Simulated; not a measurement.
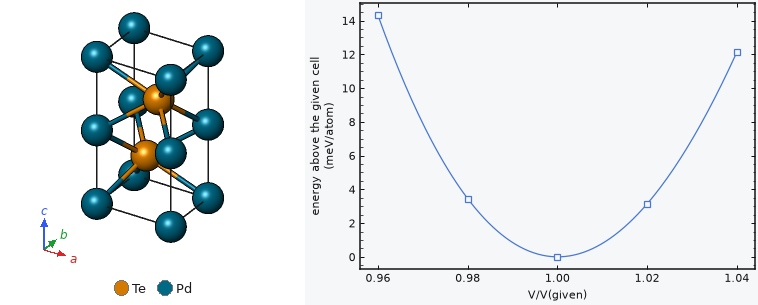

The figure shows the energy above the given cell against V/V(given) for TePd, space group P6_3/mmc (No. 194). The conventional cell is drawn beside the plot.

Structure:
```
Te Pd
1.0
     4.10968    0.00000    0.00000
    -2.05484    3.55909    0.00000
     0.00000    0.00000    5.53832
Te Pd
2 2
Direct
  0.33333 0.66667 0.25000
  0.66667 0.33333 0.75000
  0.00000 0.00000 0.00000
  0.00000 0.00000 0.50000
```

Computed with an electronic-structure code: plane-wave density functional theory, PAW datasets, Gaussian smearing 0.05 eV: equation of state, the given zero-pressure cell scaled in volume with shape and atoms relaxed (as far as symmetry leaves them free). Level: PBEsol with D3(BJ), collinear spin. The state reached is without moments.

- exact exchange fraction: 0
- fraction rule: fixed
- exchange screening: 0 1/Å
- wave cutoff: 420 eV
- k mesh: 6×6×4

V(given) is 20.25 Å³/atom.

From this curve and the settings, what does the calculation give for the pressure at the same points?

The pressure falls from 5.91 GPa at V/V(given) 0.96 to −4.58 GPa at 1.04, and changes sign near 1.00.

| V/V(given) | pressure (GPa) |
| --- | --- |
| 0.96 | 5.91 |
| 0.98 | 2.79 |
| 1.00 | 0.02 |
| 1.02 | −2.42 |
| 1.04 | −4.58 |

Limits of the calculation: no spin-orbit coupling, which matters for these elements; in some of the runs the starting moments died away.

Time and hardware: 5 of the runs behind this (inputs of 4 atoms) took 5.6 to 7.2 s of wall time each (median 6 s), on 4 threads of Arm Neoverse V1. Launch command: `dft run input.yaml --threads 4 --pin off --max-ram 8192MiB --backend cpu --events-out ev --progress --plain --runs-dir out`. The hosts were shared with other jobs. The program was a development build.
